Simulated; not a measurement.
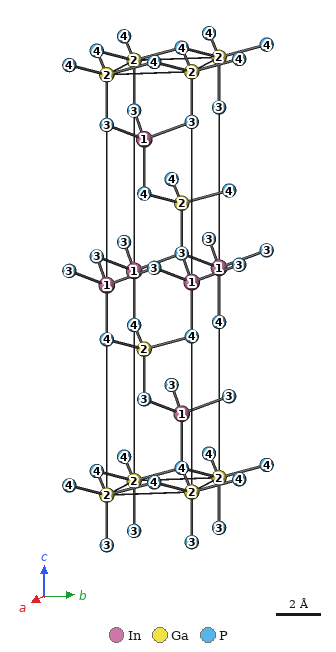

The starting point is solid InGaP₂ (set up in R3m). The picture is a ball-and-stick view of the conventional cell (3 times the calculation's cell), seen slightly off an axis. Lengths and directions refer to the drawn axes.

Method: DFT PBEsol, scalar-relativistic, plane waves, PAW. Settings: plane-wave cutoff 420 eV; k-point mesh 12 × 12 × 12; occupations gaussian; smearing width 0.02 eV; no spin polarisation.

The variant: The volume is changed by −6.0 %. The cell's shape and the atoms are relaxed at that volume.

> What does the calculation give for the changed structure?

Cell: a = b 3.999 → 3.914 Å (−2.1 %), c 19.686 → 19.319 Å (−1.9 %). Volume −6.0 %. The largest move relative to the cell is that of In1, 0.010 Å along −c. By element the largest moves are In 0.010 Å, P 0.008 Å, Ga 0.007 Å. Among the bonded contacts that change: Ga–P 2.420 → 2.366 Å, In–P 2.542 → 2.489 Å, In–P 2.495 → 2.450 Å, Ga–P 2.348 → 2.304 Å. The space group stays R3m (No. 160). Energy change: +20.9 meV per atom. Pressure: 0.0 GPa before, 5.2 GPa after.

The changed structure in the same view:

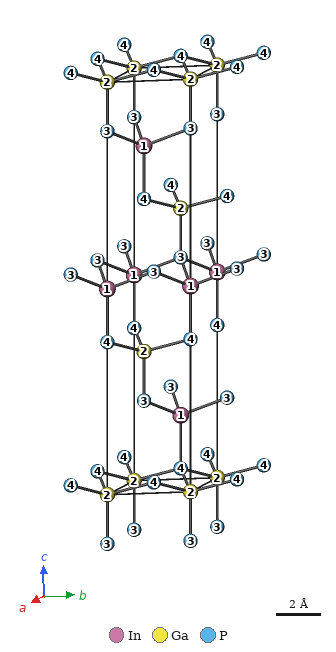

Wall times with 4 atoms in the input: PBEsol fixed-volume relaxation, 2.5 min; PBEsol single point, 3.6 min. They ran on one thread of Arm Neoverse V2. The times give a sense of scale, and aren't a controlled comparison. The hosts were shared with other jobs. The program was a development build.
